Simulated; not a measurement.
Convergence test: the plane-wave cutoff (density cutoff scaled with it) is varied and all else is held.
The run: TiAl2 (Cmmm, 6 atoms in the cell), by the program, DFT r2SCAN, scalar-relativistic, plane waves, PAW; 10×10×10 k-mesh, Gaussian smearing of 0.1 eV.
ΔE is the free energy less its value at the largest setting, 850 eV.
Dashed lines or grey bands mark the tolerance: 1 meV/atom and 0.005 eV/Å.
On logarithmic panels, open markers lie below the reference value and filled ones above.
The atoms sit off their equilibrium sites.
Values: 150 eV, 200 eV, 250 eV, 300 eV, 350 eV, 380 eV, 460 eV, 500 eV, 520 eV, 600 eV, 700 eV and 850 eV.

### How do the results converge (to 1 meV/atom and 0.005 eV/Å)?

The free energy is within 1 meV/atom of the largest setting's value from 600 eV on. It is off by 8200 meV/atom at 150 eV, 9.7 meV/atom at 350 eV and 1.2 meV/atom at 520 eV (always above it). The largest force is within 0.005 eV/Å of the largest setting's value from 350 eV on. It is off by 0.46 eV/Å at 150 eV, 0.16 eV/Å at 250 eV and 0.018 eV/Å at 300 eV. The smaller bases give higher energies, which fall towards the limit as the basis grows.

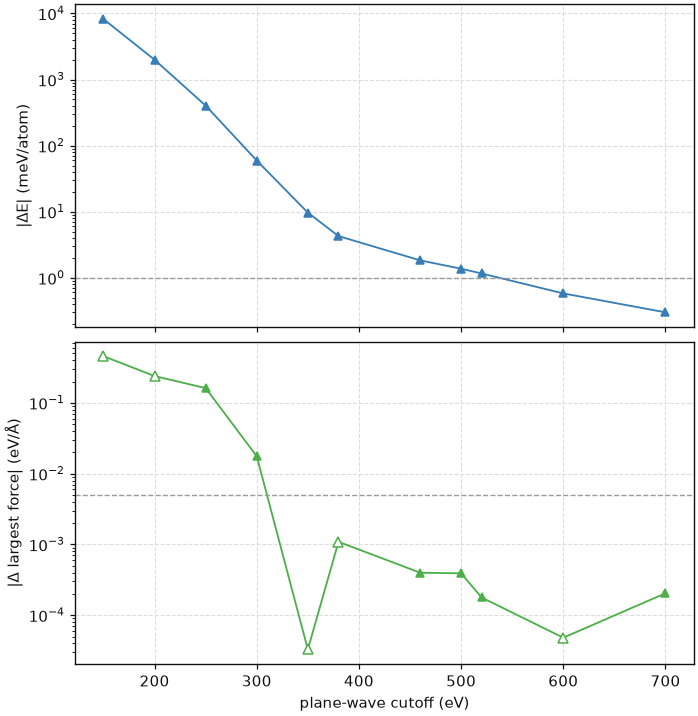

Cost: 12 timed runs behind this (r2SCAN single point; inputs of 6 atoms) took 21 s to 2.3 min of wall time each (median 61 s), on one thread of AMD EPYC 7R43 (Zen 3). Launch command: `dft run input.yaml --threads 1 --pin off --max-ram 2560MiB --backend cpu --events-out ev --progress --plain --runs-dir out`. The hosts were shared, and the program was a development build.
